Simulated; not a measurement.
# Field-gradient calculation of SnS

SnS (Fm-3m, 2 atoms in the cell), computed with DFT, PBE, PAW with the program's default frozen-core files, scalar-relativistic, no spin polarisation.

The structure derives from an entry of the Crystallography Open Database. Its volume is 1.04 times that of the source entry. It belongs to a series of runs on one base structure; here: volume scaled by 1.04, PAW files. Figures and captions count atoms from 1; the log counts them from 0 in places.

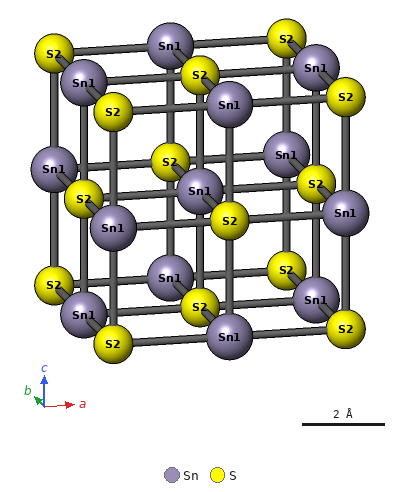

Fig. 1: The structure (ball-and-stick view of the cell 4 times as large as that of the calculation, set on its symmetry axes, seen slightly off an axis; atoms are numbered from 1 in the order of the input).

The input:
```yaml
crystal:
  lattice:
    - [0.0, 2.9381622711, 2.9381622711]
    - [2.9381622711, 0.0, 2.9381622711]
    - [2.9381622711, 2.9381622711, 0.0]
  atoms:
    - { symbol: Sn, position: [0.5, 0.5, 0.5] }
    - { symbol: S, position: [0.0, 0.0, 0.0] }
kpoints:
  mp_grid: { grid: [9, 9, 9] }
scf:
  occupations: { method: fermi_dirac, width: 0.03 }
hamiltonian:
  xc: pbe
  pseudopotentials: { kind: paw }
output:
  forces: true
  stress: true
  eigenvalues: true
  efg: { contact_densities: true }
  write_density: true
  write_potential: true
  elf: true
  volumetric_format: npy
```

Hardware: 1 thread of Intel Xeon (Sapphire Rapids), 64 GiB of memory available, shared host.

Launched with:
```bash
dft run input.yaml --threads 1 --pin off --max-ram 3072MiB --backend cpu --events-out ev --progress --plain --runs-dir out
```

Output:
```
Sn: output.efg is read without spin–orbit coupling, which moves field gradients at and beside such atoms by some per cent and up to a factor of two; PAW files take it under magnetization.noncollinear and magnetization.spin_orbit
Engine: dft, x86_64-unknown-linux-gnu
Pseudopotentials: kind: paw
Pseudopotential: Sn, paw, valence charge 14, recommended cutoff 420 eV (normal), Sn.paw
Pseudopotential: S, paw, valence charge 6, recommended cutoff 420 eV (normal), S.paw
Functional definition: PBE
  parameter kappa = 0.804
  parameter beta = 0.06672455060314922
  exchange = pbe_x(kappa = kappa, mu = beta*pi^2/3)
  correlation = pbe_c(beta = beta)
Crystal: 2 atoms, lattice volume = 50.729 Å³
Basis set: ecut = 420 eV, 965 PW (Γ), exchange–correlation on 60×60×60 points (8 copies of the dense FFT grid, shifted against one another)
Bands: 14, of which v1, the nominal top of the filled ones, is band 10 counted from 1 (9 counted from 0)
Symmetry: 48 space group operations
Space group: Fm-3m (ITA 225), of the structure as read, at distance tolerance 3.7e-5 Å
k-points: 35 of 729
Non-local potential: Sn, projectors of the file, l = 0: 2, l = 1: 2, l = 2: 2, l = 3: 2
Non-local potential: S, projectors of the file, l = 0: 2, l = 1: 2, l = 2: 2
PAW form: soft (Blöchl's): semilocal exchange-correlation on the pseudo side does not see the compensation charge
PAW one-centre angular grid: Sn, 590 points (default); XC on 64 Gauss nodes
PAW one-centre angular grid: S, 110 points (default); XC on 64 Gauss nodes
Initial density: superposition of atomic densities (neutral atoms: chi_scale 0, normalization atom), corrected by the library's trained network
Initial wavefunctions: pseudopotential atomic-orbital guess
Functional: x = pbe(κ = 0.804, μ = 0.2195149727645171), c = pbe(β = 0.06672455060314922)
SCF iter   1: F=—  HF=-6927.098757 eV  |F-HF|=—  |Δ(HF+E_count)|=         —  Δρ=7.58e-4  dr2=3.87e-4  ethr=1.77e-3  ⟨swp⟩=6.1  Hψ=2887  notcnv=0
preconditioner: auto → none  [insulator: Δε(μ)=0.760 eV  Ē_g=17.458 eV  σ=0.030 eV  W_gap=1.00  n_scr=14 (ndim 8)  ℏωp=23.3 eV  f_vac=0.000  D(μ)=0.00/eV (n_scr^D=0)  ε∞_Penn≈2.8]
SCF iter   2: F=—  HF=-6927.097428 eV  |F-HF|=—  |Δ(HF+E_count)|=   1.33e-3  Δρ=5.05e-4  dr2=1.52e-4  ethr=1.94e-6  ⟨swp⟩=2.7  Hψ=1201  notcnv=0
SCF iter   3: F=—  HF=-6927.097420 eV  |F-HF|=—  |Δ(HF+E_count)|=   7.66e-6  Δρ=1.82e-4  dr2=2.08e-5  ethr=7.58e-7  ⟨swp⟩=2.1  Hψ=794  notcnv=0
SCF iter   4: F=—  HF=-6927.097434 eV  |F-HF|=—  |Δ(HF+E_count)|=   1.38e-5  Δρ=5.80e-5  dr2=1.56e-6  ethr=1.04e-7  ⟨swp⟩=2.1  Hψ=637  notcnv=0
iter 5 did not close the SCF: its close was put off for the readings that it lacked (scf_convergence_deferred on its scf_iter line)
SCF iter   5: F=-6927.097433 eV  HF=-6927.097433 eV  |F-HF|=1.03e-7  |Δ(HF+E_count)|=   9.48e-7  Δρ=1.27e-5  dr2=8.77e-8  ethr=7.80e-9  ⟨swp⟩=2.0  Hψ=790  notcnv=0
SCF iter   6: F=-6927.097433 eV  HF=-6927.097433 eV  |F-HF|=3.33e-10  |Δ(HF+E_count)|=   4.89e-8  Δρ=9.42e-7  dr2=4.75e-10  ethr=4.38e-10  ⟨swp⟩=6.0  Hψ=2781  notcnv=0
SCF 1 converged in 6 iterations: F = -6927.097433 eV  dr2 = 4.75e-10
  greatest PAW one-centre occupation: 0.992 electrons in one spin orbital (limit 2), on the Sn atom at site 0 (counted from 0), in its partial waves of l = 2
SCF converged after 6 iterations
Free energy (F): -6927.097433 eV
Harris-Foulkes:  -6927.097433 eV  (|F-HF|=3.33e-10)
Internal energy: -6927.097433 eV  (E = F + TS)
E sigma→0 (E₀):  -6927.097433 eV
Entropy (-TS):   -0.000000 eV (-0.000 meV/atom)
Fermi energy:    8.377953 eV
--- Per-component energies (eV) ---
  E_band       = -110.346214
  E_kinetic    = 290.104882
  E_local      = -1086.234606  (includes V_loc(G=0)·N_el)
  E_nonlocal   = -4.491115
  E_hartree    = 613.485163
  E_xc         = -480.146694
  E_vxc        = -183.547535  (∫ρ·V_xc dr)
  E_paw        = -4732.249076  (= ΣΔE_a)
  E_vpaw       = -353.147411  (= ΣTr[D̂ρ^β])
  E_aug_tail   = 0.000001  (compensation charges beyond the density's cutoff)
  E_ewald      = -1527.565988
  E_smearing   = -0.000000  (= −TS)
  E_closure    = 0.000000  (closes the sum)
  Σ components = -6927.097433   (vs F -6927.097433, Δ=0.00e0)
--- Forces (eV/Å), atoms counted from 1 ---
  atom   1  Sn     0.00000000    -0.00000000    -0.00000000
  atom   2  S     -0.00000000    -0.00000000    -0.00000000
  max |Σ_I F_I| component: 5.26e-29 eV/Å
--- Stress (GPa, compression-positive) ---
       -0.742276      -0.000000      -0.000000
       -0.000000      -0.742276       0.000000
       -0.000000      -0.000000      -0.742276
  P = ⅓ Tr σ = -0.7423 GPa (-7.423 kbar)
--- PAW observables at the nuclei: V_zz in 10²¹ V/m², potentials from the cell's mean, atoms counted from 1 ---
  atom   1  Sn V_zz =    +0.000000   η = 0.0000   by run symmetry: forbidden
            electrostatic potential = -8170.638709 V   contact ρ = 1236496.312776 e/Å³
  atom   2  S  V_zz =    +0.000000   η = 0.0000   by run symmetry: forbidden
            electrostatic potential = -1634.657728 V   contact ρ = 19771.698578 e/Å³
--- Band table (eV; the first three rows and the last of 35) ---
  k-point 0: bands = ["-13.5333", "-13.5333", "-13.5333", "-13.5234", "-13.5234", "-5.5976", "3.1755", "5.6635", "5.6635", "5.6635", "12.7770", "12.7770", "12.7770", "14.1264"]
  k-point 1: bands = ["-13.5329", "-13.5321", "-13.5321", "-13.5236", "-13.5236", "-5.5042", "2.6658", "5.6775", "5.6775", "6.0888", "11.9316", "12.1071", "12.1071", "14.2416"]
  k-point 2: bands = ["-13.5319", "-13.5313", "-13.5313", "-13.5222", "-13.5222", "-5.2448", "1.6886", "5.7230", "5.7230", "6.8285", "10.6557", "11.0331", "11.0331", "14.4381"]
  k-point 34: bands = ["-13.5443", "-13.5291", "-13.5245", "-13.5203", "-13.5117", "-4.2715", "1.1746", "3.4508", "3.5060", "6.9579", "9.9024", "12.3072", "12.5154", "15.1724"]
```

File rho_z.tsv:
```
# z_ang	rho[e/angstrom^3]
# format = dft-planar-average/11
# lattice	0.000000000	2.938162271	2.938162271
# lattice	2.938162271	0.000000000	2.938162271
# lattice	2.938162271	2.938162271	0.000000000
# sites	2
# site	50	2.938162271	2.938162271	2.938162271
# site	16	0.000000000	0.000000000	0.000000000
0.000000	2.772069e-1
0.138506	2.784528e-1
0.277013	2.803685e-1
0.415519	2.789480e-1
0.554025	2.712331e-1
0.692531	2.579299e-1
0.831038	2.438606e-1
0.969544	2.367010e-1
1.108050	2.455425e-1
1.246557	2.798994e-1
1.385063	3.481822e-1
1.523569	4.539352e-1
1.662076	5.894475e-1
1.800582	7.305193e-1
1.939088	8.396437e-1
2.077594	8.809918e-1
2.216101	8.396437e-1
2.354607	7.305193e-1
2.493113	5.894475e-1
2.631620	4.539352e-1
2.770126	3.481822e-1
2.908632	2.798994e-1
3.047139	2.455425e-1
3.185645	2.367010e-1
3.324151	2.438606e-1
3.462657	2.579299e-1
3.601164	2.712331e-1
3.739670	2.789480e-1
3.878176	2.803685e-1
4.016683	2.784528e-1
```

File v_z.tsv:
```
# z_ang	v_es[eV]	v_tot[eV]
# format = dft-planar-average/11
# xc	pbe
# density_cutoff_ev	1680
# datasets	Sn=:simpson_from_first_knot:soft	S=:simpson_from_first_knot:soft
# lattice	0.000000000	2.938162271	2.938162271
# lattice	2.938162271	0.000000000	2.938162271
# lattice	2.938162271	2.938162271	0.000000000
# sites	2
# site	50	2.938162271	2.938162271	2.938162271
# site	16	0.000000000	0.000000000	0.000000000
0.000000	4.464764e0	-5.440498e0
0.138506	4.496993e0	-5.363951e0
0.277013	4.610343e0	-5.127453e0
0.415519	4.856549e0	-4.709640e0
0.554025	5.284369e0	-4.119192e0
0.692531	5.831275e0	-3.462452e0
0.831038	6.245958e0	-2.973969e0
0.969544	6.308635e0	-2.863239e0
1.108050	6.060763e0	-3.138274e0
1.246557	5.763808e0	-3.583546e0
1.385063	5.681733e0	-3.933076e0
1.523569	5.900165e0	-4.063566e0
1.662076	6.352837e0	-3.982725e0
1.800582	6.880725e0	-3.784876e0
1.939088	7.297214e0	-3.595972e0
2.077594	7.454557e0	-3.519628e0
2.216101	7.297214e0	-3.595972e0
2.354607	6.880725e0	-3.784876e0
2.493113	6.352837e0	-3.982725e0
2.631620	5.900165e0	-4.063566e0
2.770126	5.681733e0	-3.933076e0
2.908632	5.763808e0	-3.583546e0
3.047139	6.060763e0	-3.138274e0
3.185645	6.308635e0	-2.863239e0
3.324151	6.245958e0	-2.973969e0
3.462657	5.831275e0	-3.462452e0
3.601164	5.284369e0	-4.119192e0
3.739670	4.856549e0	-4.709640e0
3.878176	4.610343e0	-5.127453e0
4.016683	4.496993e0	-5.363951e0
```

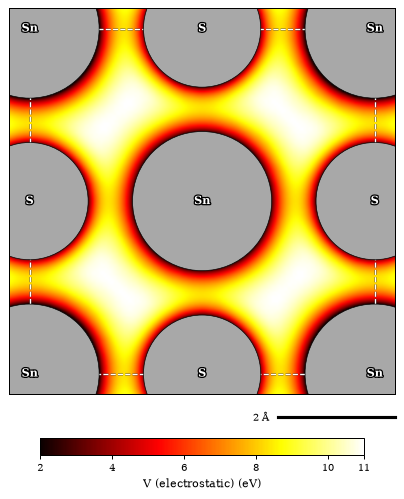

Fig. 2: Electrostatic potential (local pseudopotential plus Hartree) felt by an electron on the (001) plane of the conventional cell. Grey discs, where drawn, cover atomic cores. Atoms in the plane: Sn and S. Outside the cores the potential energy rises away from the atoms and is highest about 1.8 Å from the nearest atoms; outside the discs it spans about 9 eV, and its zero is arbitrary. The fields are those of the smooth PAW valence density.

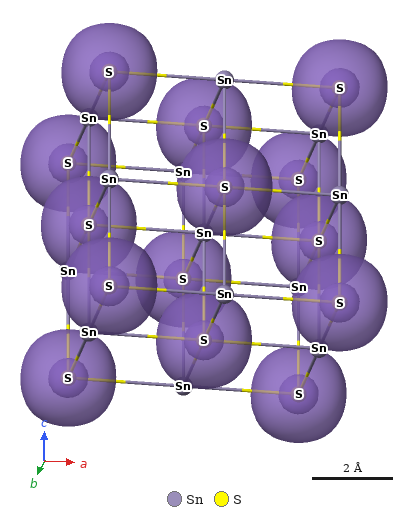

Fig. 3: Isosurface of the ELF at 0.65 (purple), seen at an oblique angle. Only the valence region is drawn (cores and ρ < 0.01 e/Å³ removed). Sticks mark near contacts. The outline is the cell set on symmetry axes. Along the contacts the grid gives the following. Sn–S (2.94 Å): the ELF peaks at about 0.85 in the valence shell of S, 0.8 Å from its nucleus, and drops to about 0.30 between the two atoms.

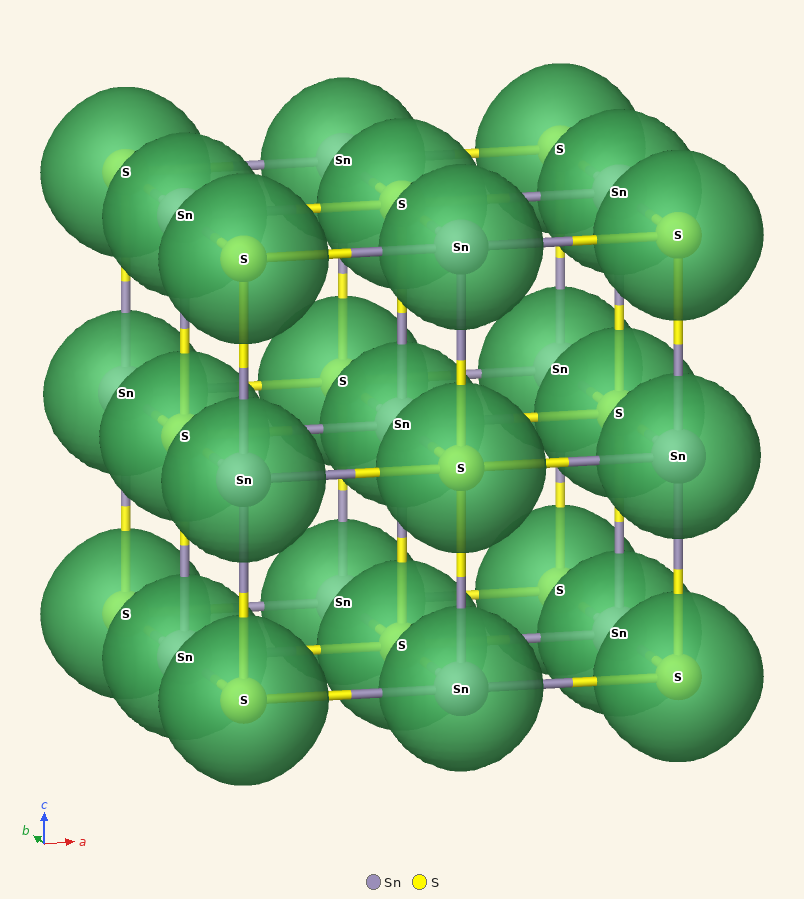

Fig. 4: Isosurface of the valence electron density at 0.4 e/Å³ (green), seen slightly off an axis. Sticks mark near contacts. The outline is the cell set on symmetry axes. At this value the density breaks into separate islands; it holds about 70 % of the electrons treated as valence (semicore included). It is pinched off along the Sn–S (2.94 Å) contacts. On the grid the lowest density along these lines, outside the cores, is 0.23 e/Å³ (Sn–S, 2.94 Å).

Results in brief:

```csv
quantity,value
outcome,converged
space group (tolerance 0.01 Å),Fm-3m (225)
electrons treated,20
free energy,−6927.0974 eV
Fermi energy,8.378 eV
pressure,−0.74 GPa
field gradient V_zz (10²¹ V/m²),zero at all sites
largest force (length of the vector),under 0.001 eV/Å
wall time,2.6 s
peak memory,0.41 GiB
```

Warnings of the run: the field gradients leave out spin–orbit coupling.
